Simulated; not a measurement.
## CH4Si7: geometry relaxation (part 3 of 3)

Continued. System: CH4Si7 (slab, 24 atoms in the cell). Method: DFT PBE+D3(BJ), scalar-relativistic, plane waves, PAW, no spin polarisation; cutoff 420 eV, 4×8×1 k-mesh, Gaussian smearing of 0.05 eV. The structure derives from an entry of the Crystallography Open Database. The input holds or restrains some coordinates.

Geometry of the input (Å; fractional positions):
```
7.6672  0.0000  0.0000
0.0000  3.8336  0.0000
0.0000  0.0000  28.3426
H  0.5000  0.6827  0.2999
H  0.5000  0.3173  0.2999
H  0.0000  0.3173  0.2999
H  0.0000  0.6827  0.2999
Si 0.5000  0.0000  0.3303
Si 0.0000  0.0000  0.3303
Si 0.7500  0.0000  0.3781
Si 0.2500  0.0000  0.3781
Si 0.7500  0.5000  0.4259
Si 0.2500  0.5000  0.4259
Si -0.0009  0.5000  0.4763
Si 0.5005  0.5000  0.4714
Si 0.0024  0.0000  0.5261
Si 0.4891  0.0000  0.5175
Si 0.2613  0.0000  0.5725
Si 0.7371  0.0000  0.5703
Si 0.3076  0.5000  0.6216
Si 0.5969  0.5000  0.5982
C  -0.0477  0.5000  0.6456
C  -0.1579  0.7847  0.6456
H  -0.0967  0.2429  0.6544
H  0.0890  0.5302  0.6544
H  -0.2946  0.7546  0.6544
H  -0.1089  1.0419  0.6544
```

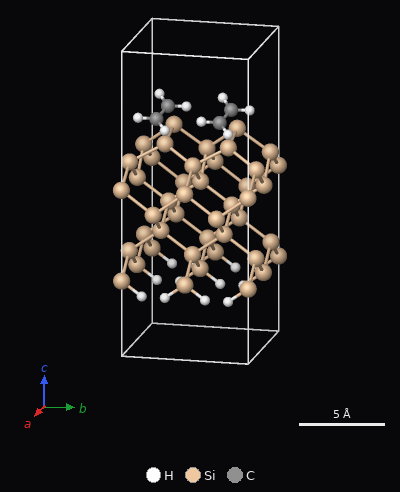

*The geometry at step 20 of the log (ball-and-stick view of the 1 × 2 repeat of the cell, with the vacuum cut short, seen slightly off an axis).*

Output, continued
```
  k-point 1: bands = ["-16.7910", "-11.9934", "-11.8155", "-11.1717", "-10.1082", "-9.8063", "-9.7778", "-9.2758", "-9.2108", "-8.6443", "-8.5392", "-7.8835", "-7.0289", "-6.5812", "-6.4565", "-5.9126", "-5.6588", "-5.0560", "-4.6655", "-4.0663", "-3.6089", "-3.4655", "-2.9235", "-2.8545", "-2.6294", "-2.5358", "-2.3754", "-2.1871", "-2.0821", "-1.9128", "-1.8159", "-1.6075", "-1.3432", "-1.1156", "-0.7877", "-0.4237", "0.7244", "0.9514", "1.4509", "1.7544", "2.1415", "2.2349", "2.2984", "2.5309", "2.6154", "2.7129", "2.9823", "3.0690", "3.1415", "3.3689", "3.4977", "3.6214", "3.7089", "3.8295", "3.9121", "4.0085", "4.1159", "4.2385", "4.4289", "4.6537"]
  k-point 2: bands = ["-16.6962", "-11.9273", "-11.4192", "-10.8043", "-9.8039", "-9.4185", "-9.3715", "-9.0996", "-8.8990", "-8.8019", "-8.3836", "-7.7710", "-7.1649", "-6.6070", "-6.4858", "-6.1253", "-5.9820", "-5.6260", "-4.8996", "-4.8266", "-4.5182", "-3.9017", "-3.6334", "-3.4978", "-3.4099", "-3.3009", "-2.9846", "-2.6001", "-2.3775", "-2.2909", "-2.1667", "-1.8949", "-1.5779", "-1.3144", "-0.8106", "-0.6097", "0.7361", "1.3319", "1.6749", "1.7412", "1.8304", "2.0374", "2.2112", "2.3793", "2.6498", "2.8455", "3.0063", "3.1719", "3.4597", "3.6328", "3.8775", "4.0607", "4.1319", "4.2406", "4.4515", "4.5486", "4.6382", "4.7127", "4.8788", "5.1245"]
  k-point 17: bands = ["-16.5508", "-11.8673", "-9.8425", "-9.5366", "-9.4804", "-9.3472", "-9.3423", "-9.3013", "-9.0941", "-8.9551", "-7.7130", "-6.9251", "-6.8008", "-6.7448", "-6.6096", "-6.6038", "-6.3782", "-6.2731", "-6.1858", "-6.1475", "-6.1166", "-4.8861", "-3.8477", "-3.5006", "-3.4024", "-3.3405", "-3.2428", "-2.9969", "-2.8317", "-2.7408", "-2.6871", "-2.5470", "-2.4142", "-2.2554", "-2.0989", "-0.8800", "0.7080", "1.2325", "1.3804", "1.5519", "1.9103", "1.9721", "2.0298", "2.1674", "2.6430", "3.0001", "3.2922", "3.5622", "3.7322", "3.9019", "3.9444", "4.2318", "4.7023", "4.9085", "4.9736", "5.4253", "5.4526", "5.4788", "5.6867", "5.7372"]
--- Relaxed structure (29 steps of the walk, 29 accepted, 0 SCFs on fresh bases) ---
  F+E_penalty+E_count = -9531.05237512 eV   max|allowed force component| = 8.086e-3 eV/Å
  atoms:
    - { symbol: H, position: [0.5, 0.6826517125, 0.2999018050000001] }
    - { symbol: H, position: [0.5, 0.31734828749999994, 0.2999018050000001] }
    - { symbol: H, position: [0.0, 0.31734828749999994, 0.2999018050000001] }
    - { symbol: H, position: [0.0, 0.6826517125, 0.2999018050000001] }
    - { symbol: Si, position: [0.5, 0.0, 0.3302563132] }
    - { symbol: Si, position: [0.0, 0.0, 0.3302563132] }
    - { symbol: Si, position: [0.75, 0.0, 0.3780776221] }
    - { symbol: Si, position: [0.25, 0.0, 0.3780776221] }
    - { symbol: Si, position: [0.75, 0.5, 0.425898931] }
    - { symbol: Si, position: [0.25, 0.5, 0.425898931] }
    - { symbol: Si, position: [0.00038321920187264053, 0.49889572333425763, 0.4763904944428789] }
    - { symbol: Si, position: [0.499745701963346, 0.5014733516249801, 0.47133955537622535] }
    - { symbol: Si, position: [0.006804052190944477, -0.0013823933339820044, 0.5262858482111573] }
    - { symbol: Si, position: [0.48968277287693857, 0.0018212462379431902, 0.5170303874442927] }
    - { symbol: Si, position: [0.2677709505717612, -0.007444633560676723, 0.5729791048481893] }
    - { symbol: Si, position: [0.7336891215176343, 0.0030852320796957893, 0.5670597173971416] }
    - { symbol: Si, position: [0.31048777102148206, 0.4905380937735575, 0.6231904632497433] }
    - { symbol: Si, position: [0.6219600749069354, 0.505727527797209, 0.6051673375020306] }
    - { symbol: C, position: [-0.15430352356286112, 0.4433906069497486, 0.6618840256606563] }
    - { symbol: C, position: [-0.30964397383719583, 0.5558201813000456, 0.6813083882804121] }
    - { symbol: H, position: [-0.11369706580478248, 0.1720605282882872, 0.663913040782806] }
    - { symbol: H, position: [-0.05694805165592064, 0.6206117507079727, 0.6472381565456583] }
    - { symbol: H, position: [-0.395881656408222, 0.3802684078800339, 0.7004878159204183] }
    - { symbol: H, position: [-0.33947730050086156, 0.8318044455817137, 0.6853763121438955] }
```

Trajectory as extended XYZ (Å, eV, eV/Å), 4 of the 29 frames kept, from step=1 to step=29
```
24
Lattice="7.6672 0.0000 0.0000 0.0000 3.8336 0.0000 0.0000 0.0000 28.3426" Properties=species:S:1:pos:R:3:forces:R:3 step=1 energy=-9526.92995
H     3.8336    2.6170    8.5000    0.0029   0.4611  -0.0809
H     3.8336    1.2166    8.5000    0.0029  -0.4617  -0.0809
H     0.0000    1.2166    8.5000   -0.0100  -0.4705  -0.0956
H     0.0000    2.6170    8.5000   -0.0029   0.4669  -0.0908
Si    3.8336    0.0000    9.3603   -0.0121   0.0028   0.2553
Si    0.0000    0.0000    9.3603    0.0173   0.0154   0.2023
Si    5.7504    0.0000   10.7157    0.1339  -0.0025  -0.0672
Si    1.9168    0.0000   10.7157   -0.1637  -0.0071  -0.0781
Si    5.7504    1.9168   12.0711    0.3884   0.0040   0.0083
Si    1.9168    1.9168   12.0711   -0.3714   0.0581   0.0071
Si   -0.0066    1.9168   13.4985    0.0493  -0.0299   0.0330
Si    3.8372    1.9168   13.3597   -0.0958  -0.0492   0.0796
Si    0.0183    0.0000   14.9111   -0.0777   0.0832  -0.0254
Si    3.7498    0.0000   14.6672    0.0650   0.2609   0.1627
Si    2.0031    0.0000   16.2274    0.0167  -0.0231  -0.0825
Si    5.6516    0.0000   16.1632    0.0889   0.1268  -0.8945
Si    2.3585    1.9168   17.6172    1.2693   0.0222  -0.2572
Si    4.5768    1.9168   16.9554   -0.2816  -0.3447  -1.2633
C    -0.3660    1.9168   18.2972   -1.2493   2.7615   1.1050
C    -1.2103    3.0084   18.2972    0.7394  -3.5740   0.5564
H    -0.7414    0.9311   18.5472    0.7995   6.2432  -0.1964
H     0.6824    2.0324   18.5472   -0.0032   0.2925   0.1422
H    -2.2587    2.8928   18.5472   -0.5733  -0.1339   0.8153
H    -0.8349    3.9941   18.5472   -0.7317  -5.7021  -0.1558
24
Lattice="7.6672 0.0000 0.0000 0.0000 3.8336 0.0000 0.0000 0.0000 28.3426" Properties=species:S:1:pos:R:3:forces:R:3 step=10 energy=-9530.84253
H     3.8336    2.6170    8.5000    0.0058   0.4616  -0.0795
H     3.8336    1.2166    8.5000    0.0067  -0.4615  -0.0795
H     0.0000    1.2166    8.5000   -0.0010  -0.4715  -0.0953
H     0.0000    2.6170    8.5000    0.0020   0.4688  -0.0912
Si    3.8336    0.0000    9.3603   -0.0200   0.0002   0.2584
Si    0.0000    0.0000    9.3603    0.0054   0.0127   0.2018
Si    5.7504    0.0000   10.7157    0.1894  -0.0011  -0.0765
Si    1.9168    0.0000   10.7157   -0.1457  -0.0054  -0.0939
Si    5.7504    1.9168   12.0711    0.4604  -0.0003  -0.0425
Si    1.9168    1.9168   12.0711   -0.3091   0.0275  -0.1810
Si    0.0155    1.9165   13.4849   -0.0236   0.0004  -0.0065
Si    3.8360    1.9354   13.3452    0.0328  -0.0008   0.0257
Si    0.1015   -0.0006   14.8832    0.0274   0.0057  -0.0175
Si    3.7900    0.0213   14.6403   -0.0333   0.0071  -0.0606
Si    2.0765   -0.0077   16.2163    0.0624  -0.0031   0.0272
Si    5.7204    0.0196   16.0430   -0.0056   0.0080   0.0498
Si    2.5141    1.9059   17.5779   -0.0130   0.0092   0.0239
Si    4.7553    1.9379   16.9403   -0.0329  -0.0048  -0.0187
C    -0.4809    2.1642   19.3041    0.0002   0.1534  -0.1849
C    -1.7322    2.6357   19.4027   -0.0997  -0.1074   0.0793
H    -0.2327    1.1220   19.4878    0.0274  -0.0433   0.1108
H     0.3603    2.7896   18.9757   -0.1751  -0.0847   0.1124
H    -2.5752    2.0206   19.7335    0.1143   0.0648   0.0798
H    -1.9538    3.6828   19.2011   -0.0738  -0.0345   0.0567
24
Lattice="7.6672 0.0000 0.0000 0.0000 3.8336 0.0000 0.0000 0.0000 28.3426" Properties=species:S:1:pos:R:3:forces:R:3 step=20 energy=-9531.04007
H     3.8336    2.6170    8.5000    0.0004   0.4625  -0.0808
H     3.8336    1.2166    8.5000    0.0015  -0.4618  -0.0801
H     0.0000    1.2166    8.5000   -0.0023  -0.4704  -0.0933
H     0.0000    2.6170    8.5000   -0.0005   0.4691  -0.0911
Si    3.8336    0.0000    9.3603   -0.0041  -0.0026   0.2555
Si    0.0000    0.0000    9.3603    0.0068   0.0057   0.2028
Si    5.7504    0.0000   10.7157    0.1488   0.0010  -0.0653
Si    1.9168    0.0000   10.7157   -0.1635  -0.0031  -0.0779
Si    5.7504    1.9168   12.0711    0.3754  -0.0081   0.0328
Si    1.9168    1.9168   12.0711   -0.3653   0.0100  -0.0043
Si   -0.0012    1.9132   13.4983   -0.0001  -0.0012  -0.0005
Si    3.8336    1.9247   13.3613   -0.0024  -0.0040   0.0003
Si    0.0417   -0.0049   14.9092    0.0010   0.0004   0.0045
Si    3.7444    0.0088   14.6624    0.0054  -0.0011   0.0054
Si    2.0246   -0.0148   16.2375    0.0020   0.0022   0.0022
Si    5.6380   -0.0055   16.0986   -0.0058   0.0007  -0.0033
Si    2.3635    1.8982   17.6537    0.0023  -0.0009  -0.0019
Si    4.6774    1.9124   17.0694    0.0021   0.0047   0.0008
C    -1.1715    1.8250   19.0615   -0.0136  -0.0030   0.0125
C    -2.3585    2.2368   19.5667    0.0032   0.0227  -0.0244
H    -0.8325    0.7948   19.1581    0.0016   0.0173  -0.0053
H    -0.4704    2.5026   18.5719    0.0016  -0.0117  -0.0022
H    -3.0351    1.5637   20.0918    0.0024   0.0030   0.0051
H    -2.6746    3.2790   19.5212    0.0031  -0.0318   0.0083
24
Lattice="7.6672 0.0000 0.0000 0.0000 3.8336 0.0000 0.0000 0.0000 28.3426" Properties=species:S:1:pos:R:3:forces:R:3 step=29 energy=-9531.05237
H     3.8336    2.6170    8.5000    0.0011   0.4618  -0.0802
H     3.8336    1.2166    8.5000    0.0040  -0.4613  -0.0800
H     0.0000    1.2166    8.5000   -0.0036  -0.4703  -0.0936
H     0.0000    2.6170    8.5000   -0.0003   0.4689  -0.0909
Si    3.8336    0.0000    9.3603   -0.0087  -0.0019   0.2573
Si    0.0000    0.0000    9.3603    0.0076   0.0054   0.2005
Si    5.7504    0.0000   10.7157    0.1649   0.0037  -0.0654
Si    1.9168    0.0000   10.7157   -0.1701  -0.0065  -0.0752
Si    5.7504    1.9168   12.0711    0.3853  -0.0176   0.0525
Si    1.9168    1.9168   12.0711   -0.3844   0.0206  -0.0259
Si    0.0029    1.9126   13.5022    0.0019   0.0000   0.0000
Si    3.8316    1.9224   13.3590    0.0008  -0.0003  -0.0010
Si    0.0522   -0.0053   14.9163   -0.0025  -0.0004   0.0004
Si    3.7545    0.0070   14.6540   -0.0013  -0.0007  -0.0017
Si    2.0531   -0.0285   16.2397   -0.0011   0.0007   0.0027
Si    5.6253    0.0118   16.0720    0.0034  -0.0020  -0.0002
Si    2.3806    1.8805   17.6628   -0.0042  -0.0015   0.0008
Si    4.7687    1.9388   17.1520    0.0033   0.0036   0.0003
C    -1.1831    1.6998   18.7595    0.0017   0.0046   0.0006
C    -2.3741    2.1308   19.3101   -0.0036   0.0061   0.0019
H    -0.8717    0.6596   18.8170   -0.0022  -0.0008   0.0002
H    -0.4366    2.3792   18.3444   -0.0043  -0.0013   0.0005
H    -3.0353    1.4578   19.8537    0.0041  -0.0028  -0.0012
H    -2.6028    3.1888   19.4254    0.0081  -0.0080  -0.0023
```

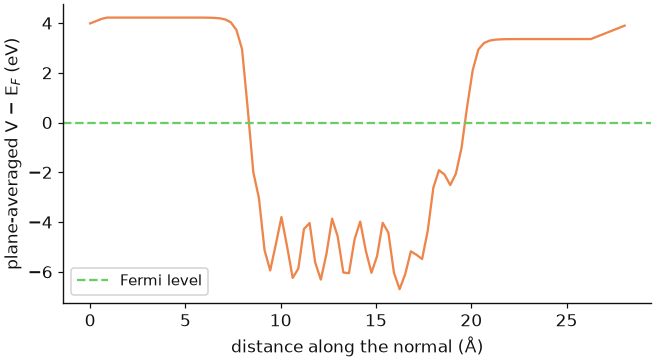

*Plane average of the electrostatic potential energy of an electron across the cell, from the Fermi level.*

The vacuum level lies 3.35 eV above the Fermi level on the upper side and 4.22 eV on the lower.

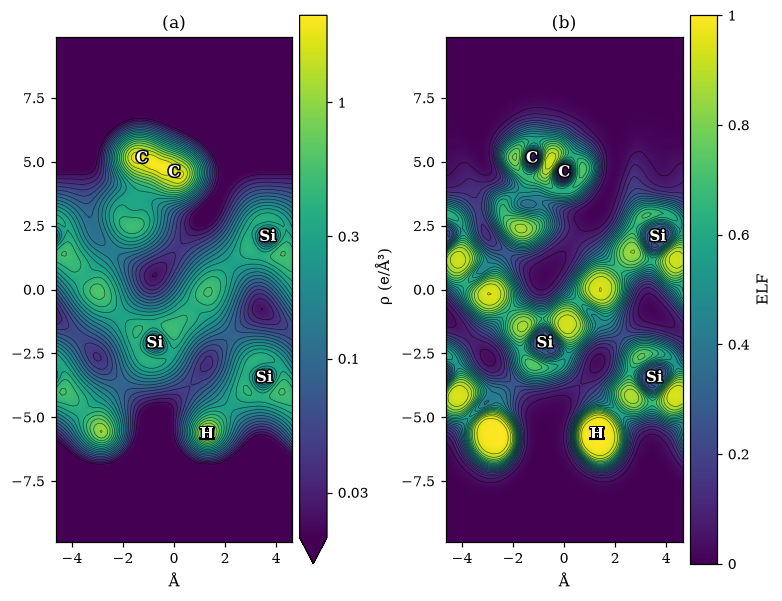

*(a) valence electron density; (b) ELF on the (110) plane of the calculation cell, a cut from vacuum to vacuum.*

The section cuts through H, Si and C sites. The density dies away to nearly zero in the vacuum. In a PAW calculation such maps are meaningful between the atoms, not at the nuclei.

Results in brief

- outcome: converged under the restraints of the input
- electrons treated: 72
- free energy: −9531.0524 eV
- vacuum level above the Fermi level, top face: 3.35 eV
- vacuum level above the Fermi level, bottom face: 4.22 eV
- Fermi energy: 0.088 eV
- gap on the k-point mesh: 0.79 eV
- final volume: 833.07 Å³
- vacuum level above the Fermi level (upper face): 3.35 eV
- largest force (length of the vector) at the end, held atoms and coordinates included: 0.480 eV/Å
- wall time: 18 min (CPU time 71 min)
- peak memory: 1.8 GiB

Remarks

Notes on the run: the exchange-correlation potential is rough where the density is thin.

Hardware: 4 threads of Arm Neoverse V1. The host was shared with other jobs. The program was a development build.
